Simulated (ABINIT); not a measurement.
InP: single-point calculation

System: InP (2 atoms in the cell).
Method: Kohn-Sham DFT of a periodic cell, BLYP, JTH PAW PBE v2.0 sp, no spin polarisation (ABINIT 10.8.3).

The structure derives from an entry of the Crystallography Open Database.

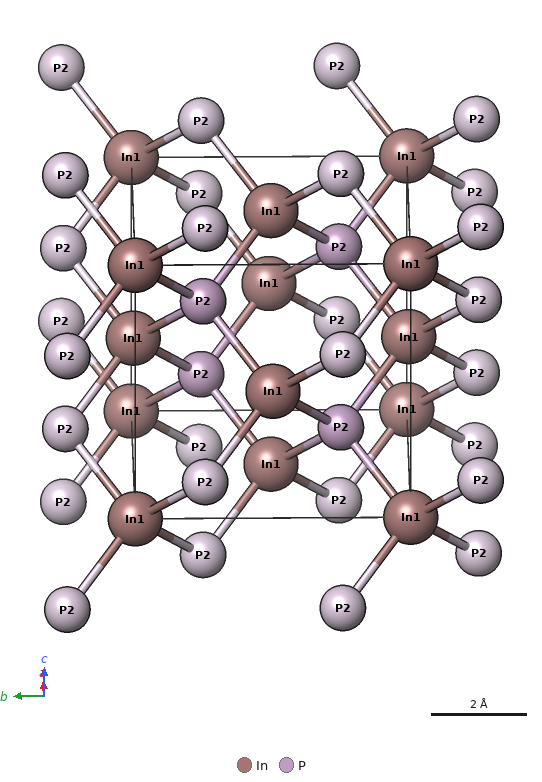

**Figure 1.** The structure as given in the input (ball-and-stick view of the cell 4 times as large as that of the calculation, set on its symmetry axes, seen at an oblique angle; neighbours outside the cell are drawn fainter; atoms are numbered from 1 in the order of the input). An atom can appear more than once, as a periodic image. Near neighbours in the periodic cell (some may lie outside the picture): In has 4 P at 2.54 Å; P has 4 In at 2.54 Å.

## Input file
```
# Pseudopotentials
pp_dirpath "./"
pseudos "In.GGA_PBE-JTH_sp.xml, P.GGA_PBE-JTH.xml"

# Structure
acell 3*1.0 Angstrom
rprim
     0.0000000000     2.9305000000     2.9305000000
     2.9305000000     0.0000000000     2.9305000000
     2.9305000000     2.9305000000     0.0000000000
ntypat 2
znucl 49 15
natom 2
typat 1 2
xcart
     0.0000000000     0.0000000000     0.0000000000
     4.3957500000     4.3957500000     4.3957500000 Angstrom

# Plane-wave basis
ecut 35.0
pawecutdg 57.2
pawxcdev 0

# k points
kptopt 1
ngkpt 8 8 8
nshiftk 1
shiftk 0.0 0.0 0.0

# Exchange and correlation
ixc -106131

# Bands and occupations
nband 8
occopt 6
tsmear 0.05 eV

# SCF cycle
nstep 100
tolvrs 1.0e-9

# Output
iomode 3
prtwf 0
prtden 0
prteig 0
prtebands 0
enunit 2
```

Hardware: 1 thread of Arm Neoverse V2, 24 GiB of memory available, shared host.

Run as:
```bash
abinit run.abi > log 2>&1
```

## What the program printed
```
.Version 10.8.3 of ABINIT
 Symmetries : space group F-4 3 m (#216); Bravais cF (face-center cubic)
================================================================================
 Values of the parameters that define the memory need of the present run
     intxc =       0    ionmov =       0      iscf =      17    lmnmax =      13
     lnmax =       5     mgfft =      45  mpssoang =       3    mqgrid =    3001
     natom =       2  nloc_mem =       2    nspden =       1   nspinor =       1
    nsppol =       1      nsym =      24    n1xccc =       1    ntypat =       2
    occopt =       6   xclevel =       2
       mpw =        3380          nfft =       91125          nkpt =          29
 PAW method is used; the additional fine FFT grid is defined by:
   mgfftf=        54    nfftf =    157464
================================================================================
================================================================================

--------------------------------------------------------------------------------
------------- Echo of variables that govern the present computation ------------
--------------------------------------------------------------------------------
 -outvars: echo values of preprocessed input variables --------
            acell      1.8897261259E+00  1.8897261259E+00  1.8897261259E+00 Bohr
              amu      1.14820000E+02  3.09737620E+01
             ecut      3.50000000E+01 Hartree
           enunit           2
              ixc     -106131
         kptrlatt        8    0    0      0    8    0      0    0    8
          kptrlen      6.26535348E+01
            natom           2
            nband           8
            ngfft          45      45      45
          ngfftdg          54      54      54
             nkpt          29
            nstep         100
             nsym          24
           ntypat           2
           occopt           6
        pawecutdg      5.72000000E+01 Hartree
         pawxcdev           0
           prtden           0
        prtebands           0
           prteig           0
            prtwf           0
            rprim      0.0000000000E+00  2.9305000000E+00  2.9305000000E+00
                       2.9305000000E+00  0.0000000000E+00  2.9305000000E+00
                       2.9305000000E+00  2.9305000000E+00  0.0000000000E+00
          spgroup         216
           tolvrs      1.00000000E-09
           tsmear      1.83746611E-03 Hartree
            typat      1  2
           useylm           1
           xangst      0.0000000000E+00  0.0000000000E+00  0.0000000000E+00
                       4.3957500000E+00  4.3957500000E+00  4.3957500000E+00
            xcart      0.0000000000E+00  0.0000000000E+00  0.0000000000E+00
                       8.3067636180E+00  8.3067636180E+00  8.3067636180E+00
             xred      0.0000000000E+00  0.0000000000E+00  0.0000000000E+00
                       7.5000000000E-01  7.5000000000E-01  7.5000000000E-01
            znucl       49.00000   15.00000

================================================================================

 chkinp: Checking input parameters for consistency.

================================================================================
== DATASET  1 ==================================================================

--- !DatasetInfo
iteration_state: {dtset: 1, }
dimensions: {natom: 2, nkpt: 29, mband: 8, nsppol: 1, nspinor: 1, nspden: 1, mpw: 3380, }
cutoff_energies: {ecut:  35.0, pawecutdg:  57.2, }
electrons: {nelect:   8.00000000E+00, charge:   0.00000000E+00, occopt:   6.00000000E+00, tsmear:   1.83746611E-03, }
meta: {optdriver: 0, ionmov: 0, optcell: 0, iscf: 17, paral_kgb: 0, }
...

 Real(R)+Recip(G) space primitive vectors, cartesian coordinates (Bohr,Bohr^-1):
 R(1)=  0.0000000  5.5378424  5.5378424  G(1)= -0.0902879  0.0902879  0.0902879
 R(2)=  5.5378424  0.0000000  5.5378424  G(2)=  0.0902879 -0.0902879  0.0902879
 R(3)=  5.5378424  5.5378424  0.0000000  G(3)=  0.0902879  0.0902879 -0.0902879
 Unit cell volume ucvol=  3.3966576E+02 bohr^3
 Angles (23,13,12)=  6.00000000E+01  6.00000000E+01  6.00000000E+01 degrees

 Coarse grid specifications (used for wave-functions):

 getcut: wavevector=  0.0000  0.0000  0.0000  ngfft=  45  45  45
         ecut(hartree)=     35.000   => boxcut(ratio)=   2.10959

 Fine grid specifications (used for densities):

 getcut: wavevector=  0.0000  0.0000  0.0000  ngfft=  54  54  54
         ecut(hartree)=     57.200   => boxcut(ratio)=   2.02593

--- Pseudopotential description ------------------------------------------------
- pspini: atom type   1  psp file is ./In.GGA_PBE-JTH_sp.xml
 Pseudopotential format is: paw10
 basis_size (lnmax)=  5 (lmn_size= 13), orbitals=   0   0   1   1   2
 Spheres core radius: rc_sph= 2.90115454
 Shapefunction is SIN type: shapef(r)=[sin(pi*r/rshp)/(pi*r/rshp)]**2
 Radius for shape functions =  2.20905649
 Compensation charge density is not taken into account in XC energy/potential

- pspini: atom type   2  psp file is ./P.GGA_PBE-JTH.xml
 Pseudopotential format is: paw10
 basis_size (lnmax)=  4 (lmn_size=  8), orbitals=   0   0   1   1
 Spheres core radius: rc_sph= 1.60765221
 Shapefunction is SIN type: shapef(r)=[sin(pi*r/rshp)/(pi*r/rshp)]**2
 Radius for shape functions =  1.60765221
 Compensation charge density is not taken into account in XC energy/potential

   2.29043081E+02                                ecore*ucvol(ha*bohr**3)
--------------------------------------------------------------------------------

================================================================================

--- !BeginCycle
iteration_state: {dtset: 1, }
solver: {iscf: 17, nstep: 100, nline: 4, wfoptalg: 10, }
tolerances: {tolvrs: 1.00E-09, }
...

     iter   Etot(hartree)      deltaE(h)  residm     nres2
 ETOT  1  -8.6459578987239    -8.646E+00 8.799E-02 5.617E+00
 ETOT  2  -8.7058884024602    -5.993E-02 2.845E-03 5.607E-01
 ETOT  3  -8.7052659082065     6.225E-04 1.643E-04 1.017E-01
 ETOT  4  -8.7052686398750    -2.732E-06 7.296E-05 3.552E-03
 ETOT  5  -8.7052941893811    -2.555E-05 1.576E-05 1.297E-04
 ETOT  6  -8.7052939022683     2.871E-07 5.710E-06 1.894E-05
 ETOT  7  -8.7052939158259    -1.356E-08 6.701E-06 2.327E-07
 ETOT  8  -8.7052939166687    -8.428E-10 2.263E-06 5.022E-08
 ETOT  9  -8.7052939170143    -3.456E-10 2.765E-06 4.685E-09
 ETOT 10  -8.7052939170463    -3.196E-11 1.729E-06 5.586E-10

 At SCF step   10       nres2   =  5.59E-10 < tolvrs=  1.00E-09 =>converged.

 Cartesian components of stress tensor (hartree/bohr^3)
  sigma(1 1)= -3.11135867E-04  sigma(3 2)=  0.00000000E+00
  sigma(2 2)= -3.11135867E-04  sigma(3 1)=  0.00000000E+00
  sigma(3 3)= -3.11135867E-04  sigma(2 1)=  0.00000000E+00

--- !ResultsGS
iteration_state: {dtset: 1, }
comment   : Summary of ground state results
lattice_vectors:
- [  0.0000000,   5.5378424,   5.5378424, ]
- [  5.5378424,   0.0000000,   5.5378424, ]
- [  5.5378424,   5.5378424,   0.0000000, ]
lattice_lengths: [   7.83169,    7.83169,    7.83169, ]
lattice_angles: [ 60.000,  60.000,  60.000, ] # degrees, (23, 13, 12)
lattice_volume:   3.3966576E+02
convergence: {deltae: -3.196E-11, res2:  5.586E-10, residm:  1.729E-06, diffor: null, }
etotal    :  -8.70529392E+00
entropy   :   0.00000000E+00
fermie    :   1.00805411E-01
cartesian_stress_tensor: # hartree/bohr^3
- [ -3.11135867E-04,   0.00000000E+00,   0.00000000E+00, ]
- [  0.00000000E+00,  -3.11135867E-04,   0.00000000E+00, ]
- [  0.00000000E+00,   0.00000000E+00,  -3.11135867E-04, ]
pressure_GPa:   9.1539E+00
xred      :
- [  0.0000E+00,   0.0000E+00,   0.0000E+00, In]
- [  7.5000E-01,   7.5000E-01,   7.5000E-01,  P]
cartesian_forces: # hartree/bohr
- [  1.89932191E-31,   1.89932191E-31,  -5.69796572E-31, ]
- [ -1.89932191E-31,  -1.89932191E-31,   5.69796572E-31, ]
force_length_stats: {min:   6.29933812E-31, max:   6.29933812E-31, mean:   6.29933812E-31, }
...

 Integrated electronic density in atomic spheres:
 ------------------------------------------------
 Atom  Sphere_radius  Integrated_density
    1        2.90115          2.39837072
    2        1.60765          1.61472343

================================================================================

 ----iterations are completed or convergence reached----

 Mean square residual over all n,k,spin=   11.529E-09; max=  17.289E-07
 reduced coordinates (array xred) for    2 atoms
       0.000000000000      0.000000000000      0.000000000000
       0.750000000000      0.750000000000      0.750000000000
 rms dE/dt=  2.9750E-30; max dE/dt=  4.2073E-30; dE/dt below (all hartree)
    1       0.000000000000      0.000000000000      0.000000000000
    2      -0.000000000000     -0.000000000000      0.000000000000

 cartesian coordinates (angstrom) at end:
    1      0.00000000000000     0.00000000000000     0.00000000000000
    2      4.39575000000000     4.39575000000000     4.39575000000000

 cartesian forces (hartree/bohr) at end:
    1      0.00000000000000     0.00000000000000    -0.00000000000000
    2     -0.00000000000000    -0.00000000000000     0.00000000000000
 frms,max,avg= 3.6369246E-31 5.6979657E-31   0.000E+00  0.000E+00  0.000E+00 h/b

 cartesian forces (eV/Angstrom) at end:
    1      0.00000000000000     0.00000000000000    -0.00000000000000
    2     -0.00000000000000    -0.00000000000000     0.00000000000000
 frms,max,avg= 1.8701818E-29 2.9300118E-29   0.000E+00  0.000E+00  0.000E+00 e/A
 length scales=  1.889726125908  1.889726125908  1.889726125908 bohr
              =  1.000000000000  1.000000000000  1.000000000000 angstroms
 Fermi (or HOMO) energy (hartree) =   0.10081   Average Vxc (hartree)=  -0.31342
 Eigenvalues (hartree) for nkpt=  29  k points:
 kpt#   1, nband=  8, wtk=  0.00195, kpt=  0.0000  0.0000  0.0000 (reduced coord)
  -0.33643    0.08674    0.08674    0.08674    0.11234    0.23946    0.23946    0.23946
      occupation numbers for kpt#   1
   2.00000    2.00000    2.00000    2.00000    0.00000    0.00000    0.00000    0.00000
 prteigrs : prtvol=0 or 1, do not print more k-points.

 Fermi (or HOMO) energy (eV) =   2.74305   Average Vxc (eV)=  -8.52869
 Eigenvalues (   eV  ) for nkpt=  29  k points:
 kpt#   1, nband=  8, wtk=  0.00195, kpt=  0.0000  0.0000  0.0000 (reduced coord)
  -9.15483    2.36031    2.36031    2.36031    3.05691    6.51608    6.51608    6.51608
 prteigrs : prtvol=0 or 1, do not print more k-points.

--- !EnergyTerms
iteration_state     : {dtset: 1, }
comment             : Components of total free energy in Hartree
kinetic             :  3.26434295698745E+00
hartree             :  1.10265759899061E+00
xc                  : -5.91390048275282E+00
Ewald energy        : -8.12335275339701E+00
psp_core            :  6.74319008858976E-01
local_psp           : -4.43895045762634E+00
PAW spherical_terms :  4.72958617705094E+00
internal            : -8.70529795188819E+00
'-kT*entropy'       : -1.79601629240910E-18
total_energy        : -8.70529795188819E+00
total_energy_eV     : -2.36883224955177E+02
...

--- !EnergyTermsDC
iteration_state     : {dtset: 1, }
comment             : '"Double-counting" decomposition of free energy'
band_energy         : -6.69025260902310E-01
Ewald energy        : -8.12335275339701E+00
psp_core            :  6.74319008858976E-01
xc_dc               : -3.36781541926188E+00
PAW spherical_terms :  2.78058050765592E+00
internal            : -8.70529391704630E+00
'-kT*entropy'       : -1.79601629240910E-18
total_energy_dc     : -8.70529391704630E+00
total_energy_dc_eV  : -2.36883115161536E+02
...

--- !EnergyTermsWithPAWCore
iteration_state     : {dtset: 1, }
comment             : 'Components of total free energy, including PAW core contributions'
Total energy        : -6.22457244408358E+03
Total energy DC     : -6.22457244004874E+03
Total energy (eV)   : -1.69379244992048E+05
Total energy DC (eV): -1.69379244882255E+05
...

 Cartesian components of stress tensor (hartree/bohr^3)
  sigma(1 1)= -3.11135867E-04  sigma(3 2)=  0.00000000E+00
  sigma(2 2)= -3.11135867E-04  sigma(3 1)=  0.00000000E+00
  sigma(3 3)= -3.11135867E-04  sigma(2 1)=  0.00000000E+00

-Cartesian components of stress tensor (GPa)         [Pressure=  9.1539E+00 GPa]
- sigma(1 1)= -9.15393325E+00  sigma(3 2)=  0.00000000E+00
- sigma(2 2)= -9.15393325E+00  sigma(3 1)=  0.00000000E+00
- sigma(3 3)= -9.15393325E+00  sigma(2 1)=  0.00000000E+00

== END DATASET(S) ==============================================================
================================================================================

 -outvars: echo values of variables after computation  --------
            acell      1.8897261259E+00  1.8897261259E+00  1.8897261259E+00 Bohr
           etotal     -8.7052939170E+00
            fcart      1.8993219056E-31  1.8993219056E-31 -5.6979657169E-31
                      -1.8993219056E-31 -1.8993219056E-31  5.6979657169E-31
            rprim      0.0000000000E+00  2.9305000000E+00  2.9305000000E+00
                       2.9305000000E+00  0.0000000000E+00  2.9305000000E+00
                       2.9305000000E+00  2.9305000000E+00  0.0000000000E+00
           strten     -3.1113586721E-04 -3.1113586721E-04 -3.1113586721E-04
                       0.0000000000E+00  0.0000000000E+00  0.0000000000E+00
           xangst      0.0000000000E+00  0.0000000000E+00  0.0000000000E+00
                       4.3957500000E+00  4.3957500000E+00  4.3957500000E+00
             xred      0.0000000000E+00  0.0000000000E+00  0.0000000000E+00
                       7.5000000000E-01  7.5000000000E-01  7.5000000000E-01
 Calculation completed.
```

## Key numbers

| quantity | value |
| --- | --- |
| outcome | converged |
| space group (tolerance 0.01 Å) | F-43m (216) |
| electrons treated | 8 |
| free energy | −236.8831 eV |
| Fermi energy | 2.743 eV |
| gap on the k-point mesh | 0.70 eV |
| pressure | 9.15 GPa |
| largest force (length of the vector) | under 0.001 eV/Å |
| wall time | 22 s |
| peak memory | 0.17 GiB |

## Notes

The cell is under a pressure of 9.2 GPa at this level, so it is not at its volume of zero pressure.
